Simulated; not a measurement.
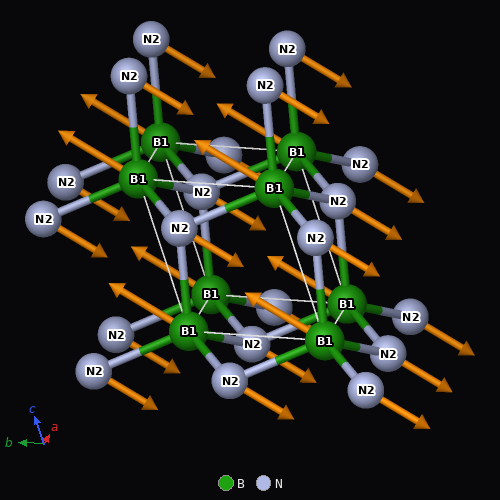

The system is BN (F-43m, No. 216; 2 atoms in the cell); the picture shows the reference structure; orange arrows give the pattern of the mode. 
- The energy is mapped over a normal mode and a strain (zone-centre modes of the 2-atom cell of this scan).
- Coordinates scanned: (1) amplitude of mode 4 (1025 cm⁻¹), largest displacement in the unstrained cell; (2) equal normal strain along x and y.
- Nothing is relaxed (the pattern is fixed in fractional coordinates).
- Grid: 11 × 7 points; 42 points were computed and 35 follow by symmetry.
- Points are written as (first, second).
- All energies are given in meV per cell relative to the lowest grid point.
- Theory: DFT PBE, scalar-relativistic, plane waves, PAW. Settings: cutoff 520 eV, k-mesh 12×12×12, gaussian smearing 0.05 eV, no spin polarisation.

Its coordinates:

```yaml
crystal:
  lattice:
    - [0.00000, 1.81208, 1.81208]
    - [1.81208, 0.00000, 1.81208]
    - [1.81208, 1.81208, 0.00000]
  atoms:
    - { symbol: B, position: [0.00000, 0.00000, 0.00000] }
    - { symbol: N, position: [0.75000, 0.75000, 0.75000] }
```

The input of one point:

```yaml
crystal:
  lattice:
    - [0.0, 1.812081026, 1.812081026]
    - [1.812081026, 0.0, 1.812081026]
    - [1.812081026, 1.812081026, 0.0]
  atoms:
    - { symbol: B, position: [0.0, 0.0, 0.0] }
    - { symbol: "N", position: [0.75, 0.75, 0.75] }
basis:
  ecutwfc: 520.0
kpoints:
  mp_grid: { grid: [12, 12, 12] }
hamiltonian:
  xc: pbe
  pseudopotentials: { kind: paw, paw: { folder: soft_1 } }
scf:
  occupations: { method: gaussian, width: 0.05 }
output:
  forces: true
  stress: true
  eigenvalues: true
```

Range: amplitude of mode 4 (1025 cm⁻¹), largest displacement in the unstrained cell from −0.090 to 0.090 Å; equal normal strain along x and y from −4.00 to 4.00 %.

> Predict the map.

The lowest grid point is at (0.000 Å, 0.00 %). It is the only kind of minimum in the scanned range. The highest grid point, (−0.090 Å, −4.00 %), lies 453 meV above the lowest. The gap on the k-mesh is 4.5 eV at the lowest point and runs from 2.6 to 4.5 eV over the map.

```
second ↓, first →  −0.090  −0.072  −0.054  −0.036  −0.018  0.000  0.018  0.036  0.054  0.072  0.090
             4.00     355     266     196     145     114    104    114    145    196    266    355
             2.67     313     219     145      91      58     47     58     91    145    219    313
             1.33     291     192     114      58      24     12     24     58    114    192    291
             0.00     292     189     107      48      12      0     12     48    107    189    292
            −1.33     318     210     124      63      25     13     25     63    124    210    318
            −2.67     371     258     169     105      66     53     66    105    169    258    371
            −4.00     453     336     243     176     136    122    136    176    243    336    453
```

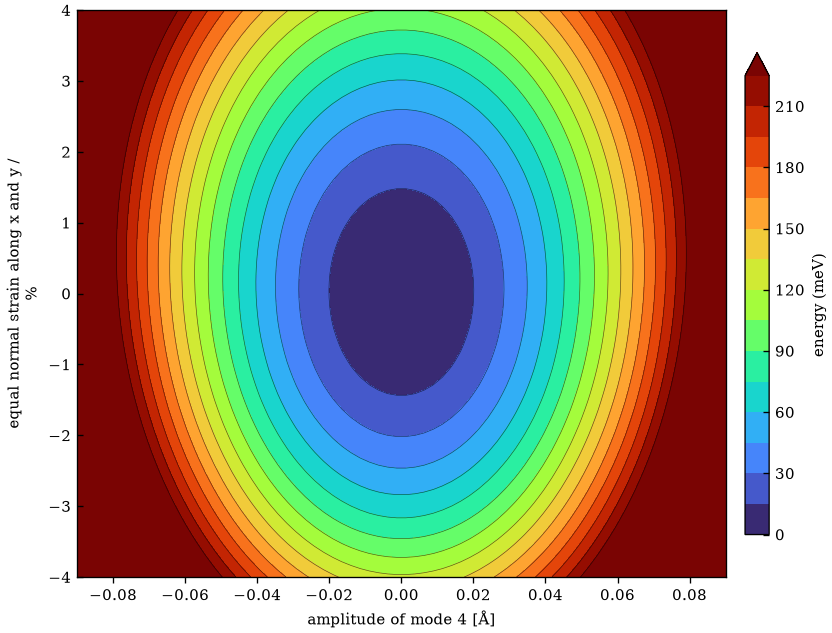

Drawn: filled contours, one colour for all values above the top of the scale. Between grid points the surface is interpolated.

Each point was launched as `dft run input.yaml --threads 1 --pin off --max-ram 2048MiB --backend cpu --events-out ev --progress --plain --runs-dir out`. The whole map (42 points run) took 5.2 min on 1 thread of Arm Neoverse V1, with other jobs on the host.
